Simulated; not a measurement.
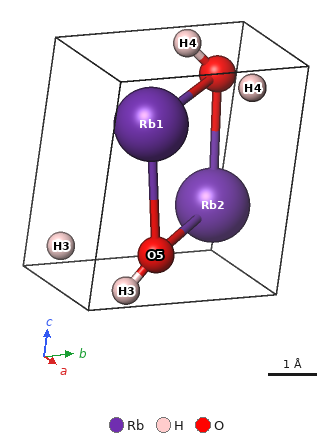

Fig. 1: The input geometry (ball-and-stick view of the reduced cell, seen slightly off an axis; atoms are numbered from 1 in the order of the input).

## Geometry relaxation of RbHO

The run: geometry relaxation of RbHO (P2₁, 6 atoms in the cell). Method and program: DFT, PBE, dispersion d3bj, plane waves, PAW.

The structure derives from a Materials Project entry.

## The input
```yaml
crystal:
  lattice:
    - [2.0742778097, -5.4287651434, -9.07024e-05]
    - [2.0819876126, 5.4317169756, 7.88172e-05]
    - [-1.20319e-05, 6.57043e-05, 4.1865344171]
  atoms:
    - { symbol: Rb, position: [0.6390961737, 0.360377364, 0.3346581663], spin: 2.0 }
    - { symbol: Rb, position: [0.3609090878, 0.6396181494, 0.8346759621] }
    - { symbol: H, position: [0.9666746977, 0.0335501534, 0.2001264463] }
    - { symbol: H, position: [0.0333234613, 0.9664481474, 0.7001032346] }
    - { symbol: O, position: [0.9014208978, 0.1006257437, 0.3606090515] }
    - { symbol: O, position: [0.0985756815, 0.8993804421, 0.8606111593] }
basis:
  ecutwfc: 420
kpoints:
  mp_grid: { grid: [6, 6, 6] }
hamiltonian:
  xc: pbe
  dispersion: d3bj
scf:
  occupations: { method: gaussian, width: 0.02 }
  max_iter: 60
output:
  forces: true
  eigenvalues: true
  stress: true
relax:
  adjacent_minimum: "off"
  f_tol: 0.04
  max_steps: 70
  cell: { stress_tol: 0.2 }
```

Run as:
```bash
dft run input.yaml --threads 2 --pin off --max-ram 5120MiB --backend cpu --events-out ev --progress --plain --runs-dir out
```

## The program's output
```
Error: inconsistent input (magnetization.spin_polarized): false but per-atom `spin:`, `per_species`, `initial_magnetization`, `magnetic_field`, or `spin_locking` is set
```

## What the run reported

- outcome: refused by the program
- space group (tolerance 0.01 Å): P2₁ (4)
- hardware: 2 threads of Arm Neoverse V2, 24 GiB of memory available, shared host

## What went wrong

The input was spoiled on purpose: a moment without spin polarisation (`magnetization` and `crystal.atoms[0].spin`). The program refused the input: “inconsistent input (magnetization.spin_polarized): false but per-atom `spin:`, `per_species`, `initial_magnetization`, `magnetic_field`, or `spin_locking` is set”

Time and hardware: the run behind this (6 atoms in its input) lasted 0.02 s of wall time on 2 threads of Arm Neoverse V2. The machine was shared, and the program was a development build.
